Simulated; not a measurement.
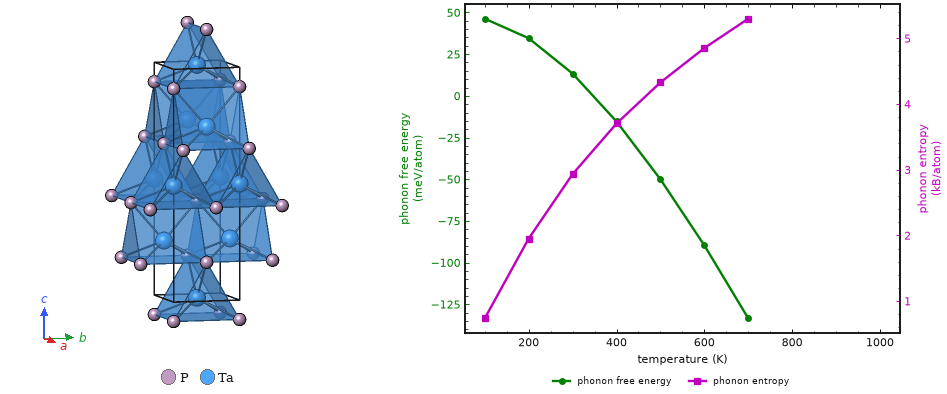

Plotted: phonon free energy and phonon entropy against temperature for TaP, space group I4_1md (No. 109). The conventional cell is drawn beside the plot.

Structure:
```
CELL_PARAMETERS angstrom
-1.65470 1.65470 5.63886
1.65470 -1.65470 5.63886
1.65470 1.65470 -5.63886
ATOMIC_POSITIONS crystal
P 0.91663 0.41663 0.50000
P 0.16663 0.16663 0.00000
Ta 0.49938 0.99938 0.50000
Ta 0.74938 0.74938 0.00000
```

Method: plane-wave density functional theory, PAW datasets, Gaussian smearing 0.15 eV: harmonic lattice thermodynamics at fixed volume from displacements in the supercell given; kB is Boltzmann's constant. Level: PBEsol, no spin polarisation.

- PAW set: soft_2
- wave cutoff: 420 eV
- symmetry use: detected
- k mesh of unit cell: 14×14×14
- supercell: (2, 2, 2)

The points at temperature 800 K, 900 K and 1000 K are left out of the plot. What values does the calculation give there?

```json
{"temperature (K)": "800", "phonon free energy (meV/atom)": "-181", "phonon entropy (kB/atom)": "5.689"}
{"temperature (K)": "900", "phonon free energy (meV/atom)": "-231", "phonon entropy (kB/atom)": "6.035"}
{"temperature (K)": "1000", "phonon free energy (meV/atom)": "-285", "phonon entropy (kB/atom)": "6.346"}
```

Note: a metal or a gap under 0.1 eV, low and unstable modes depend on mesh and smearing.

Run time: the PBEsol phonon run behind this took 8.7 min of wall time on 4 threads of AMD EPYC 9R45 (Zen 5), with a peak memory of 6.4 GiB. The command was `dft run input.yaml --threads 4 --pin off --max-ram 7168MiB --backend cpu --events-out ev --progress --plain --runs-dir out`. The host was shared, so the time is rough. The program was a development build.
